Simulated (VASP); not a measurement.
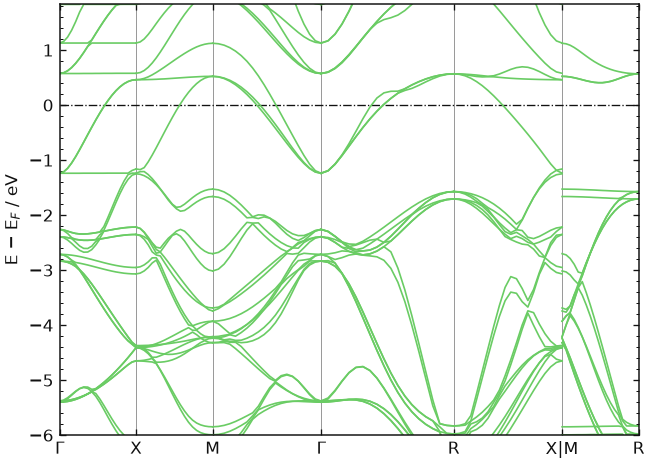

Band structure. Energies are counted from the Fermi level.

**Which system does the plot belong to?**
A. CdI2-type PtSe₂, space group P-3m1 (No. 164), 3 atoms in the cell (a = 3.724 Å, c = 5.062 Å (hexagonal axes)); PBE
B. cubic perovskite-type VPbO₃, space group Pm-3m, 5 atoms in the cell (cubic a = 3.933 Å); rSCAN
C. zincblende SiC, space group F-43m (No. 216), 2 atoms in the primitive cell (cubic a = 4.358 Å); TB-mBJ

B. A metal: 3 spinor bands cross the Fermi level along this path. Bands cross the Fermi level on Γ–X, X–M, M–Γ, Γ–R and R–X, and not on M–R. At R the nearest levels lie 1.57 eV below and 0.57 eV above the Fermi level. A simple cubic lattice: the path Γ–X–M–Γ–R–X|M–R runs through the special points of its Brillouin zone.

Method: rSCAN with D4 dispersion, VASP PAW PBE potentials, release 64 (Pb, V, O), non-collinear spin, ferromagnetic start, no spin-orbit coupling, 5×5×5 k mesh, 500 eV cutoff, Fermi-Dirac smearing of 0.1 eV (VASP 6.6.1).

The PAW data sets were made with another functional. Semilocal functionals often make such compounds metallic where correlation or magnetic order opens a gap, which also shifts bond lengths. Spin-orbit coupling is left out, which matters for Pb. The magnetic state is the one that this start led to; another may lie lower. The run is magnetic, so time reversal doesn't pair the spinor levels. The k mesh is thin for a metal, so its Fermi level is uncertain by some hundredths of an eV. The cell is at −12 GPa in this functional. The cell comes from a database of computed structures, and whether it is the stable form of this composition wasn't checked.

Time and hardware: 3 timed runs behind this (inputs of 2 to 5 atoms) took 27 s to 24 min of wall time each, on one MPI rank of various AMD EPYC and Intel Xeon processors. For example: TB-mBJ band structure (2 atoms), 27 s; rSCAN+D4 band structure (5 atoms), 24 min. Launch command of the longest: `mpirun -np 1 vasp_ncl > vasp.out`. This isn't a like-for-like benchmark. The hosts were shared with other jobs, which can slow a run.
